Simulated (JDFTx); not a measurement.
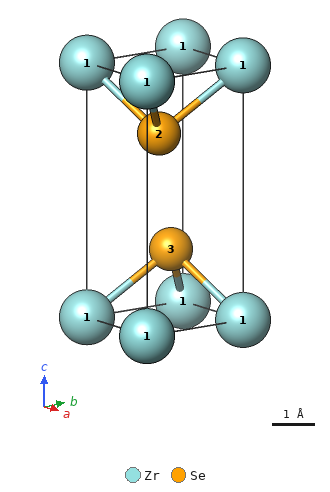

The structure (ball-and-stick view of the cell of the calculation, seen slightly off an axis; atoms are numbered from 1 in the order of the input). Near neighbours in the crystal (not all of them lie inside the picture): Zr has 6 Se at 2.68 Å; Se has 3 Zr at 2.68 Å.

## ZrSe2: single-point calculation

The run: single-point calculation of ZrSe2 (P-3m1, 3 atoms in the cell). Method and program: Kohn-Sham DFT of a periodic cell, PBEsol, PseudoDojo-SR-PBEsol-0.4.1-standard, no spin polarisation (JDFTx 1.7.0 (patched build)).

The structure derives from an entry of the Crystallography Open Database.

**Output**
```
*************** JDFTx 1.7.0 (patched build) ***************

Input parsed successfully to the following command list (including defaults):
[... the input with its defaults ...]

---------- Setting up symmetries ----------

Found 24 point-group symmetries of the bravais lattice
Found 12 space-group symmetries with basis
Applied RMS atom displacement 3.38336e-10 bohrs to make symmetries exact.

---------- Initializing the Grid ----------
R =
[      7.17718     -3.58859            0  ]
[            0      6.21562            0  ]
[            0            0      11.7012  ]
unit cell volume = 521.997
G =
[   0.875439   0.505435         -0  ]
[          0    1.01087          0  ]
[          0         -0    0.53697  ]
Minimum fftbox size, Smin = [  60  60  100  ]
Chosen fftbox size, S = [  60  60  100  ]

---------- Initializing tighter grid for wavefunction operations ----------
R =
[      7.17718     -3.58859            0  ]
[            0      6.21562            0  ]
[            0            0      11.7012  ]
unit cell volume = 521.997
G =
[   0.875439   0.505435         -0  ]
[          0    1.01087          0  ]
[          0         -0    0.53697  ]
Minimum fftbox size, Smin = [  44  44  72  ]
Chosen fftbox size, S = [  48  48  72  ]

---------- Exchange Correlation functional ----------
Initalized PBEsol GGA exchange.
Initalized PBEsol GGA correlation.

---------- Setting up pseudopotentials ----------
Width of ionic core gaussian charges (only for fluid interactions / plotting) set to 0

Reading pseudopotential file 'pseudo/Zr.upf':
  'Zr' pseudopotential, 'PBESOL' functional
  Generated using ONCVPSP code by D. R. Hamann
  12 valence electrons, 4 orbitals, 6 projectors, 1001 radial grid points, with lMax = 2
    4S    l: 0   occupation:  2.0   eigenvalue: -2.001217
    4P    l: 1   occupation:  6.0   eigenvalue: -1.191752
    4D    l: 2   occupation:  2.0   eigenvalue: -0.132729
    5S    l: 0   occupation:  2.0   eigenvalue: -0.164081
  Core radius for overlap checks: 1.48 bohrs.

Reading pseudopotential file 'pseudo/Se.upf':
  'Se' pseudopotential, 'PBESOL' functional
  Generated using ONCVPSP code by D. R. Hamann
  16 valence electrons, 3 orbitals, 6 projectors, 1001 radial grid points, with lMax = 2
    3D    l: 2   occupation: 10.0   eigenvalue: -1.952113
    4S    l: 0   occupation:  2.0   eigenvalue: -0.635470
    4P    l: 1   occupation:  4.0   eigenvalue: -0.239251
  Core radius for overlap checks: 1.83 bohrs.

Initialized 2 species with 3 total atoms.

Folded 1 k-points by 8x8x5 to 320 k-points.

---------- Setting up k-points, bands, fillings ----------
Reduced to 40 k-points under symmetry.
Computing the number of bands and number of electrons
Calculating initial fillings.
nElectrons:  44.000000   nBands: 30   nStates: 40

----- Setting up reduced wavefunction bases (one per k-point) -----
average nbasis = 7030.684 , ideal nbasis = 7030.153

---------- Setting up ewald sum ----------
Optimum gaussian width for ewald sums = 2.674726 bohr.
Real space sum over 1521 unit cells with max indices [  6  6  4  ]
Reciprocal space sum over 2873 terms with max indices [  6  6  8  ]

---------- Allocating electronic variables ----------
Initializing wave functions:  linear combination of atomic orbitals
Note: number of bands (30) exceeds available atomic orbitals (28)
Zr pseudo-atom occupations:   s ( 2 2 )  p ( 6 )  d ( 2 )
Se pseudo-atom occupations:   s ( 2 )  p ( 4 )  d ( 10 )
	FillingsUpdate:  mu: +0.302306943  nElectrons: 44.000000
LCAOMinimize: Iter:   0  F: -270.1777919208277012  |grad|_K:  3.824e-03  alpha:  1.000e+00
	FillingsUpdate:  mu: +0.316924262  nElectrons: 44.000000
LCAOMinimize: Iter:   1  F: -270.2106028146545782  |grad|_K:  2.902e-03  alpha:  6.884e-02  linmin: -3.319e-01  cgtest:  9.497e-01
LCAOMinimize: Encountered beta<0, resetting CG.
[... 15 lines of inner loops ...]
LCAOMinimize: Iter:   6  F: -270.2472083691662306  |grad|_K:  2.628e-06  alpha:  3.257e-01  linmin:  5.213e-04  cgtest:  3.163e-03
	FillingsUpdate:  mu: +0.346716927  nElectrons: 44.000000
LCAOMinimize: Iter:   7  F: -270.2472084296632033  |grad|_K:  1.310e-07  alpha:  4.873e-01  linmin:  3.051e-03  cgtest: -3.035e-02
LCAOMinimize: Converged (|Delta F|<1.000000e-06 for 2 iters).

-------- Electronic minimization -----------
Will mix electronic density at each iteration.
	FillingsUpdate:  mu: +0.346716927  nElectrons: 44.000000
	FillingsUpdate:  mu: +0.335383256  nElectrons: 44.000000
SCF: Cycle:  0   F: -270.280644387730376   dF: -3.344e-02   |Residual|: 1.025e-01   |deigs|: 7.515e-02
	FillingsUpdate:  mu: +0.334419931  nElectrons: 44.000000
SCF: Cycle:  1   F: -270.335019616939576   dF: -5.438e-02   |Residual|: 4.848e-02   |deigs|: 1.269e-02
	FillingsUpdate:  mu: +0.334397701  nElectrons: 44.000000
SCF: Cycle:  2   F: -270.339520565971270   dF: -4.501e-03   |Residual|: 1.981e-02   |deigs|: 3.998e-03
	FillingsUpdate:  mu: +0.335104163  nElectrons: 44.000000
SCF: Cycle:  3   F: -270.340559648580154   dF: -1.039e-03   |Residual|: 7.416e-03   |deigs|: 7.897e-04
	FillingsUpdate:  mu: +0.335659015  nElectrons: 44.000000
SCF: Cycle:  4   F: -270.340597199989929   dF: -3.755e-05   |Residual|: 2.765e-03   |deigs|: 7.839e-04
	FillingsUpdate:  mu: +0.335973301  nElectrons: 44.000000
SCF: Cycle:  5   F: -270.340607178699315   dF: -9.979e-06   |Residual|: 8.406e-04   |deigs|: 4.619e-04
	FillingsUpdate:  mu: +0.336051094  nElectrons: 44.000000
SCF: Cycle:  6   F: -270.340607982462018   dF: -8.038e-07   |Residual|: 2.752e-04   |deigs|: 1.292e-04
	FillingsUpdate:  mu: +0.336065305  nElectrons: 44.000000
SCF: Cycle:  7   F: -270.340608359315127   dF: -3.769e-07   |Residual|: 5.907e-05   |deigs|: 3.387e-05
	FillingsUpdate:  mu: +0.336064423  nElectrons: 44.000000
SCF: Cycle:  8   F: -270.340608460174110   dF: -1.009e-07   |Residual|: 3.847e-05   |deigs|: 2.355e-05
	FillingsUpdate:  mu: +0.336067261  nElectrons: 44.000000
SCF: Cycle:  9   F: -270.340608506851879   dF: -4.668e-08   |Residual|: 2.240e-05   |deigs|: 2.253e-05
	FillingsUpdate:  mu: +0.336066647  nElectrons: 44.000000
SCF: Cycle: 10   F: -270.340608523627395   dF: -1.678e-08   |Residual|: 6.642e-06   |deigs|: 1.904e-05
	FillingsUpdate:  mu: +0.336066153  nElectrons: 44.000000
SCF: Cycle: 11   F: -270.340608532833926   dF: -9.207e-09   |Residual|: 3.382e-06   |deigs|: 3.895e-05
	FillingsUpdate:  mu: +0.336066016  nElectrons: 44.000000
SCF: Cycle: 12   F: -270.340608535975832   dF: -3.142e-09   |Residual|: 1.421e-06   |deigs|: 1.846e-05
	FillingsUpdate:  mu: +0.336065834  nElectrons: 44.000000
SCF: Cycle: 13   F: -270.340608538194147   dF: -2.218e-09   |Residual|: 5.332e-07   |deigs|: 2.024e-05
	FillingsUpdate:  mu: +0.336065856  nElectrons: 44.000000
SCF: Cycle: 14   F: -270.340608538775371   dF: -5.812e-10   |Residual|: 8.850e-07   |deigs|: 1.012e-05
	FillingsUpdate:  mu: +0.336065840  nElectrons: 44.000000
SCF: Cycle: 15   F: -270.340608539272921   dF: -4.976e-10   |Residual|: 7.367e-07   |deigs|: 1.709e-05
SCF: Converged (|Delta E|<1.000000e-09 for 2 iters).

Setting wave functions to eigenvectors of Hamiltonian
Converging empty states (this may take a while): |deigs|: 1.553e-04

# Stress tensor in Cartesian coordinates [Eh/a0^3]:
[  6.29007e-05            0            0  ]
[            0  6.29007e-05            0  ]
[            0            0 -5.27557e-06  ]

# Ionic positions in lattice coordinates:
ion Zr   0.000000000000000   0.000000000000000   0.000000000000000 1
ion Se   0.666666666666667   0.333333333333333   0.750000000000000 1
ion Se   0.333333333333333   0.666666666666667   0.250000000000000 1

# Forces in Cartesian coordinates:
force Zr  -0.000000000000000  -0.000000000000000   0.000000000000000 1
force Se  -0.000000000000000  -0.000000000000000  -0.001660839981122 1
force Se   0.000000000000000   0.000000000000000   0.001660839981119 1

# Energy components:
   Eewald =     -158.8783969998118835
       EH =       85.6988632083298540
     Eloc =     -233.1290153129790212
      Enl =      -99.7159322487180191
      Exc =      -57.8970268779616788
 Exc_core =       22.6220056473083240
       KE =      170.9589161360167680
-------------------------------------
     Etot =     -270.3405864478157810
       TS =        0.0000220914571536
-------------------------------------
        F =     -270.3406085392729210

IonicMinimize: Iter:   0  F: -270.340608539272921  |grad|_K:  7.829e-04
IonicMinimize: None of the convergence criteria satisfied after 0 iterations.

#--- Lowdin population analysis ---
# oxidation-state Zr +0.670
# oxidation-state Se -0.273 -0.273

Dumping 'run.eigStats' ...
	eMin: -1.484678 at state 0 ( [ +0.000000 +0.000000 +0.000000 ] spin 0 )
	HOMO: +0.330079 at state 0 ( [ +0.000000 +0.000000 +0.000000 ] spin 0 )
	mu  : +0.336066
	LUMO: +0.343114 at state 20 ( [ +0.000000 +0.500000 +0.400000 ] spin 0 )
	eMax: +0.671793 at state 14 ( [ +0.000000 +0.375000 +0.200000 ] spin 0 )
	HOMO-LUMO gap: +0.013036
	Optical gap  : +0.037071 at state 0 ( [ +0.000000 +0.000000 +0.000000 ] spin 0 )
Done!
```

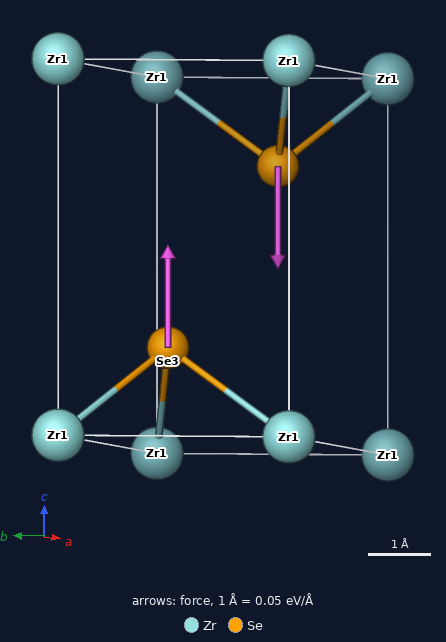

Forces on the atoms as pink arrows (ball-and-stick view of the cell of the calculation, seen at an oblique angle; atoms are numbered from 1 in the order of the input). The largest act on Se2, Se3 (0.09 eV/Å). The geometry is not a stationary point of this energy.

This output came from the following input.

**Input file**
```
lattice \
    7.1771798213    -3.5885899107     0.0000000000 \
    0.0000000000     6.2156200529     0.0000000000 \
    0.0000000000     0.0000000000    11.7011841637
coords-type Lattice
ion Zr     0.0000000000     0.0000000000     0.0000000000 1
ion Se     0.6666666667     0.3333333333     0.7500000000 1
ion Se     0.3333333333     0.6666666667     0.2500000000 1

ion-species pseudo/Zr.upf
ion-species pseudo/Se.upf
elec-cutoff 43 344
elec-ex-corr gga-PBEsol
kpoint-folding 8 8 5
elec-smearing Fermi 0.0018374661
elec-n-bands 30
electronic-SCF nIterations 100 energyDiffThreshold 1e-09
electronic-minimize nIterations 30 energyDiffThreshold 1e-7
converge-empty-states yes
forces-output-coords Cartesian

dump-name run.$VAR
dump End Ecomponents EigStats BandEigs Kpoints Forces Stress
```

Run as:
```bash
jdftx -c 1 -i ZrSe2.in -o ZrSe2.out
```

**Results in brief**

- outcome: converged
- space group (tolerance 0.01 Å): P-3m1 (164)
- electrons treated: 44
- free energy: −7356.3427 eV
- Fermi energy: 9.145 eV
- gap on the k-point mesh: 0.35 eV
- pressure: −1.18 GPa
- largest force (length of the vector): 0.085 eV/Å
- hardware: 1 thread of Arm Neoverse V2, 24 GiB of memory available, shared host
- wall time: 7.6 min
- peak memory: 0.43 GiB
